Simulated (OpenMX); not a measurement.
## Energy of ZrGeTe along an even scaling of the cell

System: ZrGeTe (P4/nmm, 6 atoms in the cell).
Method: Kohn-Sham DFT of a periodic cell, LDA, OpenMX 2013 LDA set, no spin polarisation (OpenMX 3.8.5).

The 7 runs differ only in the geometry, by an even scaling of the cell at fixed fractional positions. The structure derives from an entry of the Crystallography Open Database.

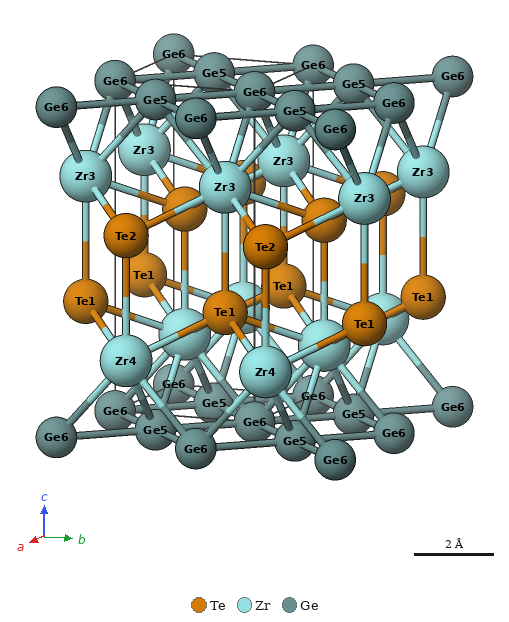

Figure 1. The structure of run 4 (ball-and-stick view of the cell of the calculation, repeated 2 × 2 × 1, seen slightly off an axis; atoms are numbered from 1 in the order of the input). An atom can appear more than once, as a periodic image.

## Input of run 4
```
System.CurrrentDirectory             ./
System.Name                          ZrGeTe
DATA.PATH                            ./DFT_DATA13
level.of.stdout                      1
level.of.fileout                     0
Species.Number                       3
<Definition.of.Atomic.Species
  Te  Te7.0-s3p2d2f1         Te_CA13
  Zr  Zr7.0-s3p2d2           Zr_CA13
  Ge  Ge7.0-s3p2d2           Ge_CA13
Definition.of.Atomic.Species>

Atoms.Number                         6
Atoms.SpeciesAndCoordinates.Unit     FRAC
<Atoms.SpeciesAndCoordinates
    1  Te    0.5000000000    0.0000000000    0.3720000000   8.000  8.000
    2  Te    0.0000000000    0.5000000000    0.6280000000   8.000  8.000
    3  Zr    0.5000000000    0.0000000000    0.7510000000   6.000  6.000
    4  Zr    0.0000000000    0.5000000000    0.2490000000   6.000  6.000
    5  Ge    0.5000000000    0.5000000000    0.0000000000   2.000  2.000
    6  Ge    0.0000000000    0.0000000000    0.0000000000   2.000  2.000
Atoms.SpeciesAndCoordinates>

Atoms.UnitVectors.Unit               Ang
<Atoms.UnitVectors
     3.8660000000    0.0000000000    0.0000000000
     0.0000000000    3.8660000000    0.0000000000
     0.0000000000    0.0000000000    8.5990000000
Atoms.UnitVectors>

scf.XcType                           LDA
scf.SpinPolarization                 off
scf.ElectronicTemperature            580.226
scf.energycutoff                     500.0
scf.maxIter                          100
scf.EigenvalueSolver                 band
scf.Kgrid                            7 7 3
scf.Mixing.Type                      rmm-diisk
scf.Init.Mixing.Weight               0.05
scf.Min.Mixing.Weight                0.001
scf.Max.Mixing.Weight                0.3
scf.Mixing.History                   25
scf.Mixing.StartPulay                8
scf.criterion                        1.0e-8
scf.stress.tensor                    on
MD.Type                              nomd
Band.dispersion                      on
Band.Nkpath                          9
<Band.kpath
   15   0.000000  0.000000  0.000000    0.000000  0.500000  0.000000  G X
   15   0.000000  0.500000  0.000000    0.500000  0.500000  0.000000  X M
   21   0.500000  0.500000  0.000000    0.000000  0.000000  0.000000  M G
    7   0.000000  0.000000  0.000000    0.000000  0.000000  0.500000  G Z
   15   0.000000  0.000000  0.500000    0.000000  0.500000  0.500000  Z R
   15   0.000000  0.500000  0.500000    0.500000  0.500000  0.500000  R A
   21   0.500000  0.500000  0.500000    0.000000  0.000000  0.500000  A Z
    7   0.000000  0.500000  0.000000    0.000000  0.500000  0.500000  X R
    7   0.500000  0.500000  0.000000    0.500000  0.500000  0.500000  M A
Band.kpath>
```

Command:
```bash
openmx ZrGeTe.dat -nt 1 > ZrGeTe.std
```

Run 2 has the same physical settings and fractional positions; its lattice vectors (Å) are:
```
   3.813750    0.000000    0.000000
   0.000000    3.813750    0.000000
   0.000000    0.000000    8.482783
```

## Results, with one run withheld

```tsv
run	volume per atom (Å³)	free energy per atom, from the lowest run given (meV)
1	20.135	14.48
2	20.563	?
3	20.992	0.00
4	21.420	1.94
5	21.848	9.17
6	22.277	21.16
7	22.705	37.33
```

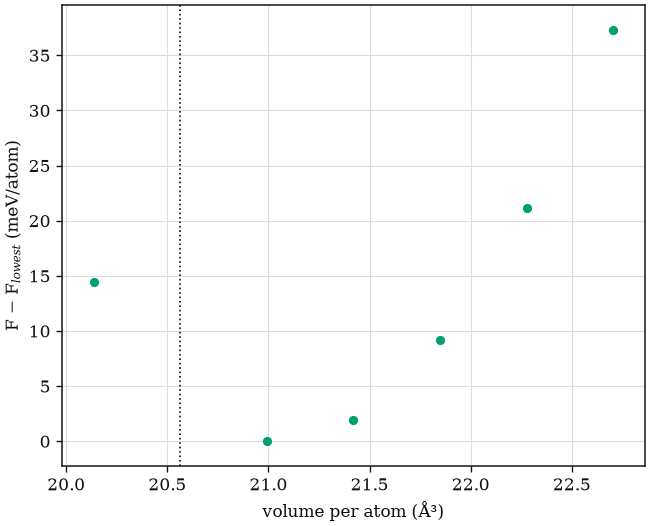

Figure 2. Free energy per atom of the runs given; the dotted line marks run 2.

Estimate the energy of run 2 from the others.

A cubic polynomial in V^(−2/3) (the Birch–Murnaghan form), fitted to the 6 runs given, misses them by at most 0.01 meV per atom. With x = V^(−2/3) − 0.12919 Å⁻², it reads F = 3.4033 − 3556.7 x + 9.0671e+05 x² + 1.5919e+06 x³ (meV per atom). At run 2 it gives 3.95 meV per atom, and the run itself gives 3.92. The fit has its minimum at 21.057 Å³ per atom, where V d²F/dV² gives 107 GPa. Cell shape and fractional positions are held, so this is the stiffness under even scaling; the relaxed bulk modulus wasn't computed.

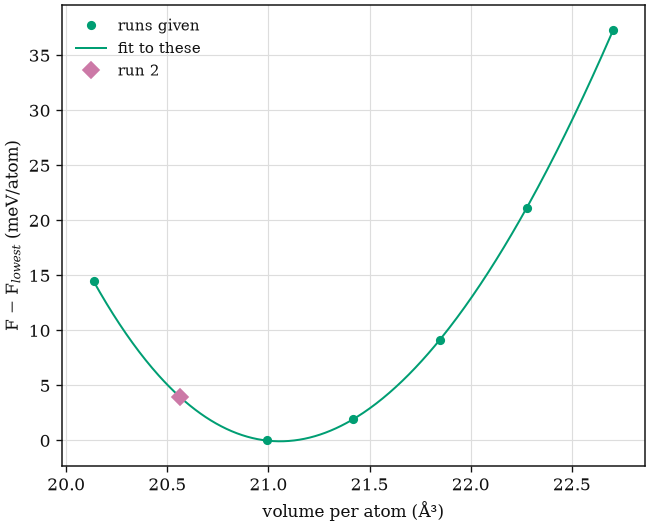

Figure 3. The fit and the withheld run.

## Some lines of the output (run 2)
```
[...]
  Cell_Volume =    832.605717167231 (Bohr^3)
        Total energy (Hartree) at MD = 1
   kloop=0
   kloop=1
   kloop=73
```

Notes: Points of doubt noted for this run: few d functions beyond semicore. With a small basis of atomic orbitals these values can differ much from converged plane-wave results.

Wall-clock times with 6 atoms in the input: LDA single point (6 runs), 4.5 to 5.4 min each; LDA band structure, 5.4 min. They ran on one thread of Arm Neoverse V2. Each time covers all that its run computed. The hosts were shared, so the times are rough.
